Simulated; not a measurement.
# Zr3N4: the cell at several levels of theory

How does the equilibrium cell of Zr3N4 built on the database structure prototype depend on the functional? It is relaxed with PBE, r2SCAN and PBEsol.

Code: an electronic-structure code. PAW datasets, plane waves, zero pressure. (Simulation; spin polarisation is off.)

## Step 1: The structure to begin with

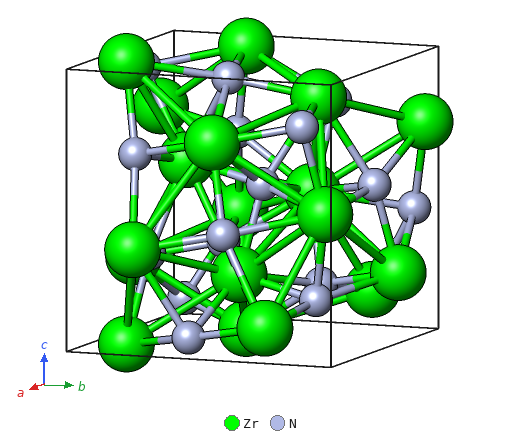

View slightly off an axis; zirconium green, nitrogen light blue. The conventional cell is drawn.

Structure file:

```
Zr N
1.0
    -3.38759    3.38759    3.38759
     3.38759   -3.38759    3.38759
     3.38759    3.38759   -3.38759
Zr N
6 8
Direct
  0.87500 0.12500 0.75000
  0.37500 0.25000 0.62500
  0.12500 0.75000 0.87500
  0.75000 0.87500 0.12500
  0.25000 0.62500 0.37500
  0.62500 0.37500 0.25000
  0.63033 0.63033 0.63033
  0.50000 0.00000 0.36967
  0.00000 0.36967 0.50000
  0.36967 0.50000 0.00000
  0.00000 0.86967 0.50000
  0.86967 0.50000 0.00000
  0.13033 0.13033 0.13033
  0.50000 0.00000 0.86967
```

## Step 2: PBE: cell and atoms

Input file input.yaml:

```yaml
crystal:
  lattice:
    - [-3.3875855465, 3.3875855465, 3.3875855465]
    - [3.3875855465, -3.3875855465, 3.3875855465]
    - [3.3875855465, 3.3875855465, -3.3875855465]
  atoms:
    - { symbol: Zr, position: [0.875, 0.125, 0.75] }
    - { symbol: Zr, position: [0.375, 0.25, 0.625] }
    - { symbol: Zr, position: [0.125, 0.75, 0.875] }
    - { symbol: Zr, position: [0.75, 0.875, 0.125] }
    - { symbol: Zr, position: [0.25, 0.625, 0.375] }
    - { symbol: Zr, position: [0.625, 0.375, 0.25] }
    - { symbol: "N", position: [0.63032569, 0.63032569, 0.63032569] }
    - { symbol: "N", position: [0.5, 0.0, 0.36967431] }
    - { symbol: "N", position: [0.0, 0.36967431, 0.5] }
    - { symbol: "N", position: [0.36967431, 0.5, 0.0] }
    - { symbol: "N", position: [0.0, 0.86967431, 0.5] }
    - { symbol: "N", position: [0.86967431, 0.5, 0.0] }
    - { symbol: "N", position: [0.13032569, 0.13032569, 0.13032569] }
    - { symbol: "N", position: [0.5, 0.0, 0.86967431] }
kpoints:
  mp_grid: { grid: [6, 6, 6] }
hamiltonian:
  xc: pbe
scf:
  occupations: { method: fermi_dirac, width: 0.02 }
relax:
  f_tol: 0.005
  cell: {}
```

The program printed:

```text
Engine: dft, x86_64-unknown-linux-gnu
Pseudopotentials: kind: paw
Pseudopotential: Zr, paw, valence charge 12, recommended cutoff 420 eV (normal), Zr.paw
Pseudopotential: N, paw, valence charge 5, recommended cutoff 420 eV (normal), N.paw
Functional definition: PBE
  parameter kappa = 0.804
  parameter beta = 0.06672455060314922
  exchange = pbe_x(kappa = kappa, mu = beta*pi^2/3)
  correlation = pbe_c(beta = beta)
Crystal: 14 atoms, lattice volume = 155.500 Å³
Basis set: ecut = 420 eV, 3055 PW (Γ), exchange–correlation on 80×80×80 points (8 copies of the dense FFT grid, shifted against one another)
Bands: 70, of which v1, the nominal top of the filled ones, is band 56 counted from 1 (55 counted from 0)
Symmetry: 24 space group operations
Space group: I-43d (ITA 220), of the structure as read, at distance tolerance 5.4e-5 Å
k-points: 16 of 216 (time reversal used)
Non-local potential: Zr, projectors of the file, l = 0: 3, l = 1: 2, l = 2: 2, l = 3: 2
Non-local potential: N, projectors of the file, l = 0: 2, l = 1: 2, l = 2: 1
PAW form: soft (Blöchl's): semilocal exchange-correlation on the pseudo side does not see the compensation charge
PAW one-centre angular grid: Zr, 590 points (default); XC on 64 Gauss nodes
PAW one-centre angular grid: N, 110 points (default); XC on 64 Gauss nodes
Initial density: superposition of atomic densities (neutral atoms: chi_scale 0, normalization atom), corrected by the library's trained network
Initial wavefunctions: pseudopotential atomic-orbital guess
Functional: x = pbe(κ = 0.804, μ = 0.2195149727645171), c = pbe(β = 0.06672455060314922)
SCF iter   1: F=—  HF=-28195.874103 eV  |F-HF|=—  |Δ(HF+E_count)|=         —  Δρ=3.92e-3  dr2=8.99e-3  ethr=1.77e-3  ⟨swp⟩=5.1  Hψ=4076  notcnv=0  defer=10
preconditioner: auto → Resta (q_TF=auto, 2.583 Å⁻¹)  ε∞=4.2  [insulator: Δε(μ)=0.698 eV  Ē_g=16.637 eV  σ=0.020 eV  W_gap=1.00  n_scr=42 (ndim 8)  ℏωp=29.8 eV  f_vac=0.000  D(μ)=0.00/eV (n_scr^D=0)  ε∞_Penn≈4.2]
SCF iter   2: F=—  HF=-28195.871984 eV  |F-HF|=—  |Δ(HF+E_count)|=   2.12e-3  Δρ=2.12e-3  dr2=2.02e-3  ethr=8.03e-6  ⟨swp⟩=2.0  Hψ=2279  notcnv=0  defer=133
SCF iter   3: F=—  HF=-28195.873506 eV  |F-HF|=—  |Δ(HF+E_count)|=   1.52e-3  Δρ=7.96e-4  dr2=5.41e-4  ethr=1.80e-6  ⟨swp⟩=2.0  Hψ=1496  notcnv=0  defer=133
SCF iter   4: F=—  HF=-28195.873714 eV  |F-HF|=—  |Δ(HF+E_count)|=   2.08e-4  Δρ=1.19e-4  dr2=1.11e-5  ethr=4.83e-7  ⟨swp⟩=2.0  Hψ=1488  notcnv=0  defer=133
SCF iter   5: F=—  HF=-28195.873464 eV  |F-HF|=—  |Δ(HF+E_count)|=   2.51e-4  Δρ=2.12e-5  dr2=4.00e-7  ethr=9.95e-9  ⟨swp⟩=2.0  Hψ=1757  notcnv=0  defer=133
SCF iter   6: F=-28195.873464 eV  HF=-28195.873464 eV  |F-HF|=7.64e-9  |Δ(HF+E_count)|=   9.70e-8  Δρ=5.77e-6  dr2=2.68e-8  ethr=8.93e-11  ⟨swp⟩=4.0  Hψ=3847  notcnv=0
SCF 1 converged in 6 iterations: F = -28195.873464 eV  dr2 = 2.68e-8
relax step   1: F+E_penalty+E_count = -28195.87346362 eV  Δ(F+E_penalty+E_count) = +0.000e0 eV  max|allowed force component| = 5.882e-2 eV/Å  Δτ_max = 0.0000 Å  P = +1.903 GPa  Ω = 155.500 Å³  (6 SCF iters, dr2 threshold 1.00e-7 eV, accepted)
Crystal: 14 atoms, lattice volume = 157.148 Å³
Initial density: handed on by an earlier stage of this run
Initial wavefunctions: those handed on with the density
iter 1 solved again at ethr=5.95e-6 eV; its pass at ethr=3.10e-3 eV (dr2=6.66e-3 eV) is discarded
SCF iter   1: F=—  HF=-28195.875892 eV  |F-HF|=—  |Δ(HF+E_count)|=         —  Δρ=1.90e-3  dr2=5.90e-3  ethr=5.95e-6  ⟨swp⟩=2.2  Hψ=4030  notcnv=0
preconditioner: auto → Resta (q_TF=auto, 2.579 Å⁻¹)  ε∞=4.2  [insulator: Δε(μ)=0.668 eV  Ē_g=16.580 eV  σ=0.020 eV  W_gap=1.00  n_scr=42 (ndim 8)  ℏωp=29.6 eV  f_vac=0.000  D(μ)=0.00/eV (n_scr^D=0)  ε∞_Penn≈4.2]
SCF iter   2: F=—  HF=-28195.874702 eV  |F-HF|=—  |Δ(HF+E_count)|=   1.19e-3  Δρ=6.13e-4  dr2=6.32e-4  ethr=5.27e-6  ⟨swp⟩=2.0  Hψ=1683  notcnv=0
SCF iter   3: F=—  HF=-28195.874336 eV  |F-HF|=—  |Δ(HF+E_count)|=   3.66e-4  Δρ=2.89e-4  dr2=1.28e-4  ethr=5.65e-7  ⟨swp⟩=2.0  Hψ=1493  notcnv=0
SCF iter   4: F=—  HF=-28195.874316 eV  |F-HF|=—  |Δ(HF+E_count)|=   2.06e-5  Δρ=6.49e-5  dr2=5.48e-6  ethr=1.14e-7  ⟨swp⟩=2.0  Hψ=1585  notcnv=0
SCF iter   5: F=-28195.874316 eV  HF=-28195.874316 eV  |F-HF|=1.68e-8  |Δ(HF+E_count)|=   7.02e-7  Δρ=6.96e-6  dr2=6.53e-8  ethr=1.25e-9  ⟨swp⟩=4.0  Hψ=3341  notcnv=0
SCF 2 converged in 5 iterations: F = -28195.874316 eV  dr2 = 6.53e-8
relax step   2: F+E_penalty+E_count = -28195.87431628 eV  Δ(F+E_penalty+E_count) = -8.527e-4 eV  max|allowed force component| = 1.502e-2 eV/Å  Δτ_max = 0.0029 Å  P = -1.030 GPa  Ω = 157.148 Å³  energy of the carried Pulay correction = -4.973e-3 eV  (5 SCF iters, dr2 threshold 1.40e-6 eV, accepted)
Crystal: 14 atoms, lattice volume = 156.520 Å³
iter 1 solved again at ethr=7.30e-7 eV; its pass at ethr=3.10e-3 eV (dr2=8.18e-4 eV) is discarded
SCF iter   1: F=—  HF=-28195.879257 eV  |F-HF|=—  |Δ(HF+E_count)|=         —  Δρ=6.69e-4  dr2=7.16e-4  ethr=7.30e-7  ⟨swp⟩=2.9  Hψ=4228  notcnv=0
preconditioner: auto → Resta (q_TF=auto, 2.580 Å⁻¹)  ε∞=4.2  [insulator: Δε(μ)=0.693 eV  Ē_g=16.604 eV  σ=0.020 eV  W_gap=1.00  n_scr=42 (ndim 8)  ℏωp=29.7 eV  f_vac=0.000  D(μ)=0.00/eV (n_scr^D=0)  ε∞_Penn≈4.2]
SCF iter   2: F=—  HF=-28195.879080 eV  |F-HF|=—  |Δ(HF+E_count)|=   1.77e-4  Δρ=2.41e-4  dr2=7.66e-5  ethr=6.40e-7  ⟨swp⟩=2.0  Hψ=1632  notcnv=0
SCF iter   3: F=—  HF=-28195.879069 eV  |F-HF|=—  |Δ(HF+E_count)|=   1.10e-5  Δρ=1.24e-4  dr2=1.73e-5  ethr=6.84e-8  ⟨swp⟩=2.0  Hψ=1488  notcnv=0
SCF iter   4: F=-28195.879068 eV  HF=-28195.879068 eV  |F-HF|=6.11e-9  |Δ(HF+E_count)|=   1.02e-6  Δρ=1.91e-5  dr2=4.32e-7  ethr=1.25e-9  ⟨swp⟩=2.9  Hψ=4349  notcnv=0
SCF 3 converged in 4 iterations: F = -28195.879068 eV  dr2 = 4.32e-7
relax step   3: F+E_penalty+E_count = -28195.87906784 eV  Δ(F+E_penalty+E_count) = -4.752e-3 eV  max|allowed force component| = 2.392e-2 eV/Å  Δτ_max = 0.0024 Å  P = -0.103 GPa  Ω = 156.520 Å³  energy of the carried Pulay correction = -3.085e-3 eV  (4 SCF iters, dr2 threshold 1.40e-6 eV, accepted)
[... 10 lines left out ...]
relax step   4: F+E_penalty+E_count = -28195.88224169 eV  Δ(F+E_penalty+E_count) = -3.174e-3 eV  max|allowed force component| = 1.044e-2 eV/Å  Δτ_max = 0.0091 Å  P = -0.060 GPa  Ω = 156.234 Å³  energy of the carried Pulay correction = -2.221e-3 eV  (6 SCF iters, dr2 threshold 3.58e-8 eV, accepted)
[... 10 lines left out ...]
relax step   5: F+E_penalty+E_count = -28195.88345778 eV  Δ(F+E_penalty+E_count) = -1.216e-3 eV  max|allowed force component| = 5.170e-4 eV/Å  Δτ_max = 0.0067 Å  P = -0.003 GPa  Ω = 156.015 Å³  energy of the carried Pulay correction = -1.558e-3 eV  (6 SCF iters, dr2 threshold 8.98e-9 eV, accepted)
Initial wavefunctions: pseudopotential atomic-orbital guess (no wavefunctions were taken with the density)
iter 1 solved again at ethr=2.45e-8 eV; its pass at ethr=3.10e-3 eV (dr2=2.75e-5 eV) is discarded
SCF iter   1: F=—  HF=-28195.885059 eV  |F-HF|=—  |Δ(HF+E_count)|=         —  Δρ=1.67e-5  dr2=7.46e-8  ethr=2.45e-8  ⟨swp⟩=3.2  Hψ=7414  notcnv=0
preconditioner: auto → Resta (q_TF=auto, 2.582 Å⁻¹)  ε∞=4.2  [insulator: Δε(μ)=0.698 eV  Ē_g=16.611 eV  σ=0.020 eV  W_gap=1.00  n_scr=42 (ndim 8)  ℏωp=29.7 eV  f_vac=0.000  D(μ)=0.00/eV (n_scr^D=0)  ε∞_Penn≈4.2]
SCF iter   2: F=—  HF=-28195.884895 eV  |F-HF|=—  |Δ(HF+E_count)|=   1.64e-4  Δρ=8.45e-6  dr2=2.33e-8  ethr=6.66e-11  ⟨swp⟩=2.0  Hψ=1632  notcnv=0
SCF iter   3: F=—  HF=-28195.884895 eV  |F-HF|=—  |Δ(HF+E_count)|=   3.56e-8  Δρ=3.91e-6  dr2=2.89e-9  ethr=2.08e-11  ⟨swp⟩=2.0  Hψ=1493  notcnv=0
SCF iter   4: F=-28195.884895 eV  HF=-28195.884895 eV  |F-HF|=2.18e-11  |Δ(HF+E_count)|=   1.04e-8  Δρ=2.13e-7  dr2=2.48e-11  ethr=1.00e-12  ⟨swp⟩=3.2  Hψ=4382  notcnv=0
SCF 6 converged in 4 iterations: F = -28195.884895 eV  dr2 = 2.48e-11
relax step   6: F+E_penalty+E_count = -28195.88489510 eV  Δ(F+E_penalty+E_count) = -1.437e-3 eV  max|allowed force component| = 4.768e-4 eV/Å  Δτ_max = 0.0000 Å  P = +0.010 GPa  Ω = 156.015 Å³  stress off target by 9.61e-3 GPa  SCF on the basis re-selected at this cell (its energy is not comparable with the rows above)  (4 SCF iters)
basis re-selected at this cell: Δ(F+E_penalty+E_count) = -1.437e-3 eV, ΔP = +0.012 GPa vs the last step (what re-selecting the basis moved, of the pressure what is left beyond the Pulay correction that the steps carried, after the strain that the cell walked since its last selection, with what the two solves' SCF thresholds leave and, on support functions, any second-order correction that the steps lacked; it is no measure of the basis error at this ecutwfc). This SCF's stress stands 9.61e-3 GPa from its target on what of the cell is left free (relax.cell.stress_tol is 5.00e-2 GPa) and its largest allowed force component is 4.77e-4 eV/Å (relax.f_tol is 5.00e-3 eV/Å): within both
SCF converged after 4 iterations
Free energy (F): -28195.884895 eV
Harris-Foulkes:  -28195.884895 eV  (|F-HF|=2.18e-11)
Internal energy: -28195.884895 eV  (E = F + TS)
E sigma→0 (E₀):  -28195.884895 eV
Fermi energy:    16.277189 eV
--- Per-component energies (eV) ---
  E_band       = -124.792086
  E_kinetic    = 3057.418362
  E_local      = -3897.456062  (includes V_loc(G=0)·N_el)
  E_nonlocal   = 824.251546
  E_hartree    = 1145.490560
  E_xc         = -1465.454057
  E_vxc        = -1776.453728  (∫ρ·V_xc dr)
  E_paw        = -18733.376843  (= ΣΔE_a)
  E_vpaw       = -623.534417  (= ΣTr[D̂ρ^β])
  E_aug_tail   = 0.000916  (compensation charges beyond the density's cutoff)
  E_ewald      = -9126.759317
  E_smearing   = -0.000000  (= −TS)
  E_closure    = 0.000000  (closes the sum)
  Σ components = -28195.884895   (vs F -28195.884895, Δ=0.00e0)
--- Forces (eV/Å), atoms counted from 1 ---
  atom   1  Zr    -0.00000000     0.00000000    -0.00000000
  atom   2  Zr     0.00000000     0.00000000    -0.00000000
  atom   3  Zr    -0.00000000     0.00000000    -0.00000000
  atom   4  Zr     0.00000000    -0.00000000     0.00000000
  atom   5  Zr     0.00000000    -0.00000000     0.00000000
  atom   6  Zr    -0.00000000     0.00000000    -0.00000000
  atom   7  N      0.00047679     0.00047679     0.00047679
  atom   8  N     -0.00047679    -0.00047679     0.00047679
  atom   9  N     -0.00047679     0.00047679    -0.00047679
  atom  10  N      0.00047679    -0.00047679    -0.00047679
  atom  11  N     -0.00047679     0.00047679    -0.00047679
  atom  12  N      0.00047679    -0.00047679    -0.00047679
  atom  13  N      0.00047679     0.00047679     0.00047679
  atom  14  N     -0.00047679    -0.00047679     0.00047679
  max |Σ_I F_I| component: 7.51e-17 eV/Å
--- Stress (GPa, compression-positive) ---
        0.009610      -0.000000      -0.000000
        0.000000       0.009610       0.000000
        0.000000       0.000000       0.009610
  P = ⅓ Tr σ = 0.0096 GPa (0.096 kbar)
--- Band table (eV; the first three rows and the last of 16) ---
  k-point 0: bands = ["-32.7943", "-32.6628", "-32.6628", "-32.6628", "-32.6186", "-32.6186", "-11.2937", "-11.2937", "-11.2937", "-11.1976", "-11.1976", "-11.1976", "-11.1279", "-10.7196", "-10.7196", "-10.7196", "-10.6673", "-10.6673", "-10.4456", "-10.4456", "-10.4456", "-10.4389", "-10.4389", "-10.4389", "0.7139", "1.7420", "3.1656", "3.1656", "3.1656", "3.2053", "3.2053", "3.2053", "10.2863", "10.2863", "10.2863", "10.2914", "10.2914", "11.1659", "11.1659", "11.5645", "12.5632", "12.5632", "12.5632", "13.2833", "13.4260", "13.4260", "13.4260", "14.2437", "14.2437", "14.2437", "14.6211", "14.6211", "14.6211", "15.9243", "15.9243", "15.9243", "16.6218", "16.6218", "17.2274", "17.2274", "17.2274", "19.1653", "19.1653", "19.1653", "20.2216", "20.2216", "20.2216", "20.5445", "20.5445", "20.5445"]
  k-point 1: bands = ["-32.7844", "-32.6684", "-32.6642", "-32.6638", "-32.6210", "-32.6184", "-11.3292", "-11.3196", "-11.2647", "-11.2379", "-11.1192", "-11.1173", "-11.0577", "-10.8270", "-10.7637", "-10.7167", "-10.6192", "-10.5758", "-10.5311", "-10.4835", "-10.4828", "-10.4527", "-10.4369", "-10.4262", "0.8958", "1.8178", "3.0323", "3.0542", "3.1028", "3.1255", "3.1843", "3.1970", "9.9818", "10.1909", "10.5231", "10.6945", "10.8181", "11.2792", "11.3260", "11.5849", "12.4327", "12.4867", "12.6239", "13.1670", "13.3628", "13.3783", "13.3787", "14.0647", "14.1039", "14.1677", "14.2970", "14.3329", "14.5868", "15.4247", "15.6343", "15.8048", "16.9731", "17.0395", "17.5256", "17.5369", "17.6370", "18.8963", "19.0025", "19.0567", "20.0709", "20.1086", "20.2115", "20.5286", "20.5977", "20.8448"]
  k-point 2: bands = ["-32.7577", "-32.6888", "-32.6667", "-32.6660", "-32.6228", "-32.6189", "-11.3415", "-11.3376", "-11.2116", "-11.1852", "-11.1082", "-11.0034", "-10.9233", "-10.8859", "-10.7915", "-10.7412", "-10.7014", "-10.5698", "-10.5602", "-10.5488", "-10.5390", "-10.4646", "-10.4429", "-10.4299", "1.3792", "2.0255", "2.6614", "2.7641", "2.9733", "2.9832", "3.1410", "3.1653", "10.1094", "10.4318", "10.9802", "11.0553", "11.1244", "11.6506", "11.7741", "11.7964", "12.1638", "12.1960", "12.4971", "13.0672", "13.1715", "13.2844", "13.3492", "13.5942", "13.8481", "13.8746", "13.9297", "14.0101", "14.6201", "14.7282", "14.9819", "15.4576", "17.6253", "17.7315", "17.8792", "18.1438", "18.3022", "18.7630", "19.1048", "19.4613", "19.8476", "20.1040", "20.1777", "20.3656", "20.5978", "20.6790"]
  k-point 15: bands = ["-32.6704", "-32.6704", "-32.6704", "-32.6704", "-32.6704", "-32.6704", "-11.1146", "-11.1146", "-11.1146", "-11.1146", "-11.1146", "-11.1146", "-11.0127", "-11.0127", "-10.6231", "-10.6231", "-10.6231", "-10.6231", "-10.6053", "-10.6053", "-10.6053", "-10.6053", "-10.6053", "-10.6053", "2.3749", "2.3749", "2.3749", "2.3749", "2.3749", "2.3749", "3.5209", "3.5209", "10.9179", "10.9179", "10.9179", "10.9179", "10.9179", "10.9179", "11.7185", "11.7185", "11.7185", "11.7185", "11.7185", "11.7185", "13.4863", "13.4863", "13.4863", "13.4863", "13.4863", "13.4863", "14.2231", "14.2231", "15.3920", "15.3920", "15.3920", "15.3920", "19.1192", "19.1192", "19.1192", "19.1192", "19.1192", "19.1192", "19.4870", "19.4870", "19.9938", "19.9938", "19.9938", "19.9938", "20.3131", "20.3131"]
--- Relaxed structure (5 steps of the walk, 5 accepted, 1 SCFs on fresh bases) ---
  F+E_penalty+E_count = -28195.88489510 eV   max|allowed force component| = 4.768e-4 eV/Å   (the final SCF, on the basis selected at the relaxed cell)
  cell:  # Å, volume = 156.0146 Å³
    - [-3.3913169640679315, 3.3913169640679315, 3.3913169640679315]
    - [3.3913169640679315, -3.3913169640679315, 3.3913169640679315]
    - [3.3913169640679315, 3.3913169640679315, -3.3913169640679315]
  atoms:
    - { symbol: Zr, position: [0.875, 0.12499999999999993, 0.7499999999999999] }
    - { symbol: Zr, position: [0.375, 0.25, 0.625] }
    - { symbol: Zr, position: [0.12499999999999993, 0.7499999999999999, 0.875] }
    - { symbol: Zr, position: [0.7500000000000001, 0.8750000000000002, 0.12500000000000003] }
    - { symbol: Zr, position: [0.25, 0.625, 0.375] }
    - { symbol: Zr, position: [0.625, 0.375, 0.24999999999999997] }
    - { symbol: N, position: [0.6339043420971634, 0.6339043420971634, 0.6339043420971634] }
    - { symbol: N, position: [0.5000000000000001, 0.0, 0.3660956579028367] }
    - { symbol: N, position: [0.0, 0.3660956579028367, 0.5000000000000001] }
    - { symbol: N, position: [0.3660956579028367, 0.5000000000000001, 0.0] }
    - { symbol: N, position: [0.0, 0.8660956579028365, 0.5] }
    - { symbol: N, position: [0.8660956579028365, 0.5, 0.0] }
    - { symbol: N, position: [0.13390434209716343, 0.13390434209716343, 0.13390434209716343] }
    - { symbol: N, position: [0.5, 0.0, 0.8660956579028365] }
```

Run time: 26 s. Hardware: 1 × NVIDIA H100 80GB HBM3 with 2 threads of AMD EPYC 7R13 (Zen 3), shared host; peak host memory 1.2 GiB.

Ionic steps:

| step | energy change (meV/atom) | largest force (eV/Å) | pressure (GPa) | volume (Å³/atom) |
| --- | --- | --- | --- | --- |
| 1 | 0.0 | 0.0588 | 1.90 | 11.107 |
| 2 | -0.1 | 0.0150 | -1.03 | 11.225 |
| 3 | -0.4 | 0.0239 | -0.10 | 11.180 |
| 4 | -0.6 | 0.0104 | -0.06 | 11.160 |
| 5 | -0.7 | 0.0005 | 0.00 | 11.144 |
| 6 | -0.8 | 0.0005 | 0.01 | 11.144 |

Step 6 solves the same cell on a plane-wave basis chosen anew, so the energy can jump there without a move.

The table lists every geometry solved, with passes on a fresh basis, whose energies don't compare exactly with the rows above.

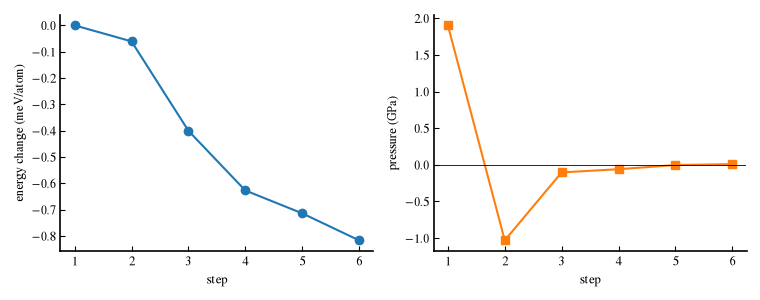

How energy and pressure fell into place.

|  | before | after | change |
| --- | --- | --- | --- |
| a (Å) | 6.775 | 6.783 | +0.11 % |
| volume (Å³/atom) | 11.107 | 11.144 | +0.33 % |
| shortest distance (Å) | 2.218 | 2.232 | +0.65 % |
| space group | I-43d | I-43d | same |

(Part 1 of 3 ends here.)
